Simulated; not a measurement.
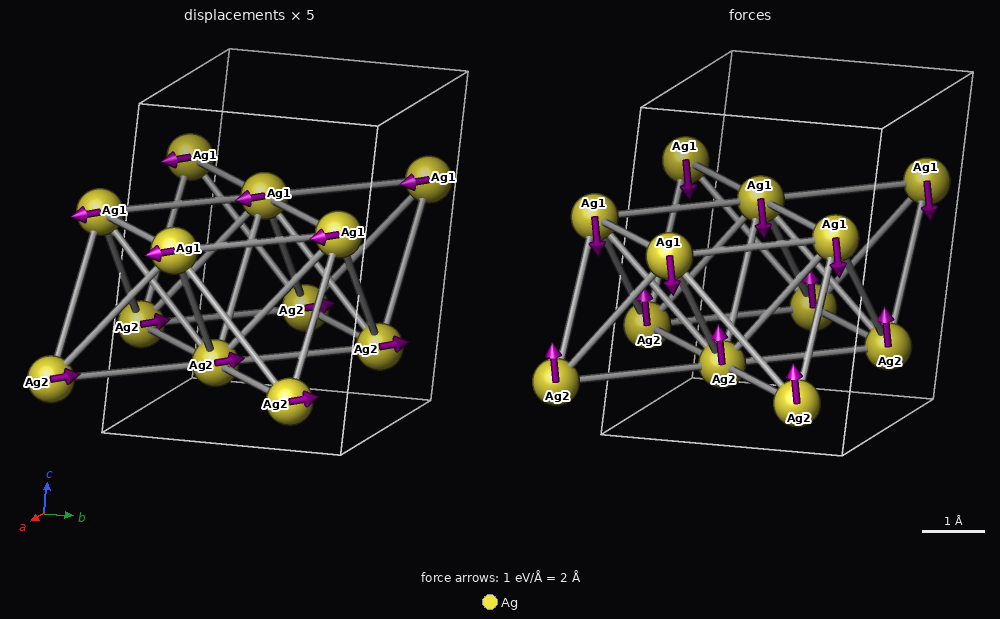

Left: a symmetric starting cell of Ag (made from another compound by putting Ag in place of Au), with purple arrows for the displacements applied to it (without the part that the change of the cell carries along). Right: the displaced structure with the computed forces. Besides, the cell is strained by +1.3 % along [1 −3 −1], −0.3 % roughly along [1 1 −1], −1.8 % along [3 0 2] (volume −0.8 %). The picture is a ball-and-stick view of the conventional cell (2 times the calculation's cell), repeated 2 × 1 × 1 with one cell outlined, seen slightly off an axis. Lengths and directions refer to the drawn axes.

The calculation used DFT PBEsol, scalar-relativistic, plane waves, PAW. Set-up: plane-wave cutoff 420 eV; k-point mesh 14 × 14 × 8; occupations gaussian; smearing width 0.1 eV; no spin polarisation.

Describe the distortion and the response.

Atoms are displaced by 0.10 Å relative to the cell: Ag2 0.10 Å along [−1 1 0]. No relaxation follows. The starting cell wasn't computed here and needn't be at equilibrium, so the pressure needn't be due to the change alone. The pressure is −10.8 GPa (not all of it need come from the change, since the unchanged cell can be under pressure at this level too). The principal stresses (compression positive) are −9.8 GPa along [2 1 2], −11.2 GPa along [2 1 −1], −11.4 GPa roughly along [2 −3 1]. The largest forces, 0.35 eV/Å, act on Ag1 and Ag2; on Ag1 it points along [−1 0 −2]. The forces have little in common with the displacements (cosine −0.04). Among the bonded contacts that change: Ag–Ag 3.121 → 3.010 Å, Ag–Ag 3.174 → 3.073 Å, Ag–Ag 3.100 → 3.173 Å, Ag–Ag 2.845 → 2.807 Å. The space group stays P-1 (No. 2).

Timing: the PBEsol single point behind this (2 atoms in its input) took 59 s of wall time on one thread (processor not recorded). Launch command: `dft run input.yaml --threads 1 --pin off --max-ram 1331MiB --backend cpu --events-out ev --progress --plain --runs-dir out`. The program was a development build.
